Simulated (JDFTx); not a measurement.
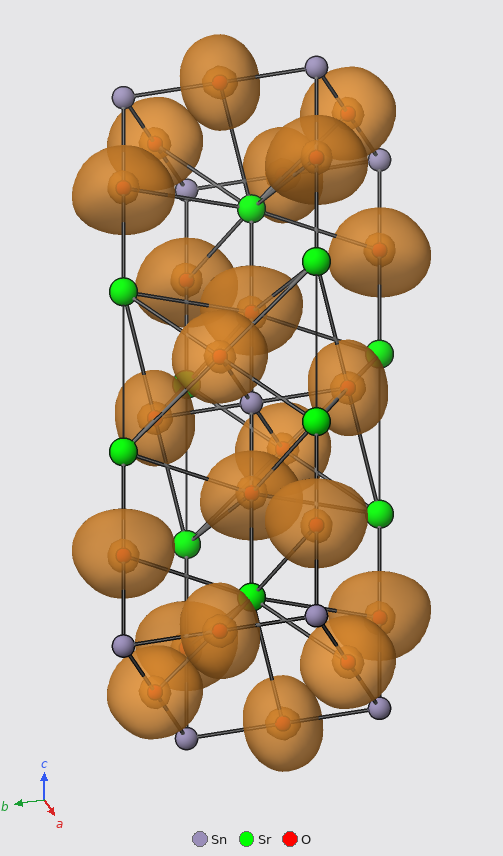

Sr$_{2}$SnO$_{4}$. Isosurface of the electron localisation function at 0.65 (orange), seen at an oblique angle. Core shells and regions of very low density are left out. Sticks mark near contacts.

Space group I4/mmm.

Level of theory: Kohn-Sham DFT of a periodic cell, PBEsol, PseudoDojo-SR-PBEsol-0.4.1-standard in JDFTx 1.7.0 (patched build).

In a pseudopotential calculation such maps are meaningful between the atoms, not at the nuclei.

```yaml
crystal:
  lattice:
    - [4.06574, 0.00000, 0.00000]
    - [0.00000, 4.06574, 0.00000]
    - [0.00000, 0.00000, 12.51388]
  atoms:
    - { symbol: Sn, position: [0.00000, 0.00000, 0.00000] }
    - { symbol: Sn, position: [0.50000, 0.50000, 0.50000] }
    - { symbol: Sr, position: [0.00000, 0.00000, 0.64594] }
    - { symbol: Sr, position: [0.50000, 0.50000, 0.14594] }
    - { symbol: Sr, position: [0.00000, 0.00000, 0.35406] }
    - { symbol: Sr, position: [0.50000, 0.50000, 0.85406] }
    - { symbol: O, position: [0.00000, 0.50000, 0.00000] }
    - { symbol: O, position: [0.50000, 0.00000, 0.50000] }
    - { symbol: O, position: [0.50000, 0.00000, 0.00000] }
    - { symbol: O, position: [0.00000, 0.50000, 0.50000] }
    - { symbol: O, position: [0.00000, 0.00000, 0.83509] }
    - { symbol: O, position: [0.50000, 0.50000, 0.33509] }
    - { symbol: O, position: [0.00000, 0.00000, 0.16491] }
    - { symbol: O, position: [0.50000, 0.50000, 0.66491] }
```

**What do the ELF domains correspond to?**

At this value the surface marks out eight regions wrapped around O (the valence shell of each), counted in one cell of 14 atoms. Regions shared between cells count once. Profiles from the grid: Sn–O (2.03 Å): the ELF peaks at about 0.80 in the valence shell of O, 0.6 Å from its nucleus, and is about 0.20 at the midpoint; no localised pair shows between them. Sr–O (2.37 Å): the ELF is about 0.10 at the midpoint; a closed-shell, largely ionic contact.

Time and hardware: the PBEsol cell relaxation behind this (7 atoms in its input) needed 39 min (wall time) on 2 threads of Arm Neoverse V1. The command was `jdftx -c 2 -i Sr2SnO4.in -o Sr2SnO4.out`. The host was shared with other jobs.
